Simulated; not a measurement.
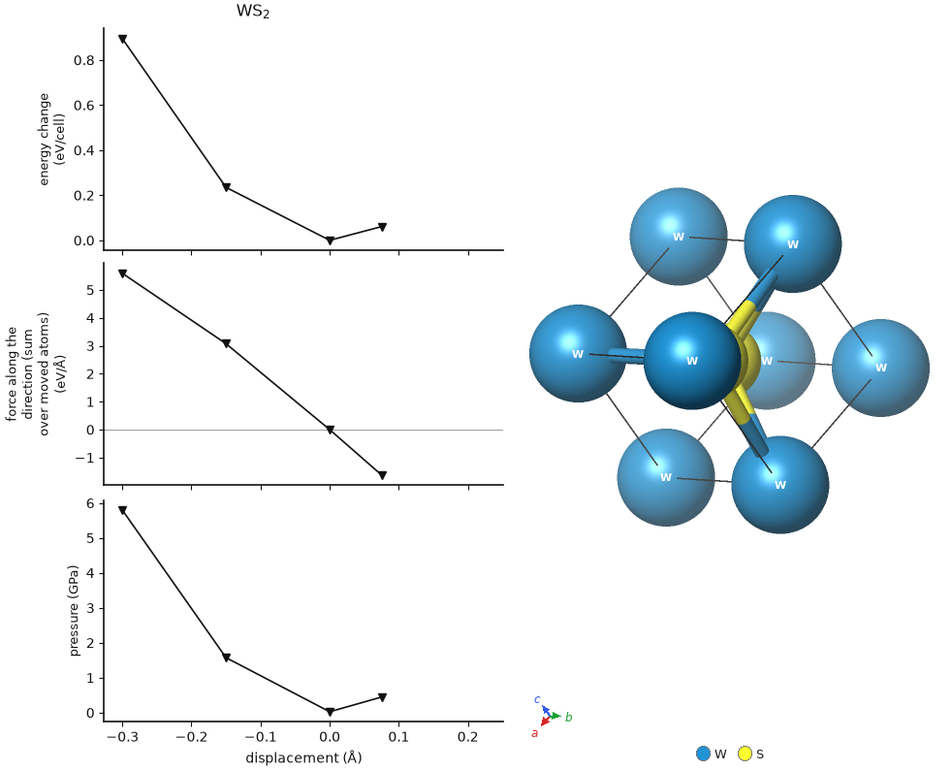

Plotted: energy change, force along the direction (sum over moved atoms) and pressure against displacement for WS₂, space group R3m (No. 160). The cell is drawn beside the plot.

The given structure:
```yaml
crystal:
  lattice:
    - [1.57860, 0.91141, 6.03931]
    - [-1.57860, 0.91141, 6.03931]
    - [0.00000, -1.82281, 6.03931]
  atoms:
    - { symbol: W, position: [0.99934, 0.99934, 0.99934] }
    - { symbol: S, position: [0.75278, 0.75278, 0.75278] }
    - { symbol: S, position: [0.57918, 0.57918, 0.57918] }
```

How it was computed, with an electronic-structure code: all atoms of one element of a crystal moved along a line, all else fixed, by plane-wave density functional theory with PAW datasets, free energies less that of the undisturbed cell, pressure positive in compression; scalar-relativistic. Level: PBE with D3(BJ), no spin polarisation.

wave cutoff 420 eV; k mesh 12×12×12; occupations Gaussian; smearing width 0.05 eV; k shift (0, 0, 0) (mesh steps); start relaxed; moved element W; direction (0.7071, 0.7071, 0) (Cartesian unit vector).

The point at displacement 0.225 Å is left out of the plot. What does the calculation give there?

```json
{"displacement (Å)": "0.225", "energy change (eV/cell)": "0.5474", "force along the direction (sum over moved atoms) (eV/Å)": "-4.8", "pressure (GPa)": "3.958"}
```

Cost: 5 of the runs behind this (PBE+D3(BJ) single point; inputs of 3 atoms) needed 20 to 91 s of wall time each (median 85 s), on one thread of Arm Neoverse V2. Launch command: `dft run input.yaml --threads 1 --pin off --max-ram 2560MiB --backend cpu --events-out ev --progress --plain --runs-dir out`. The hosts were shared, so the times are rough. The program was a development build.
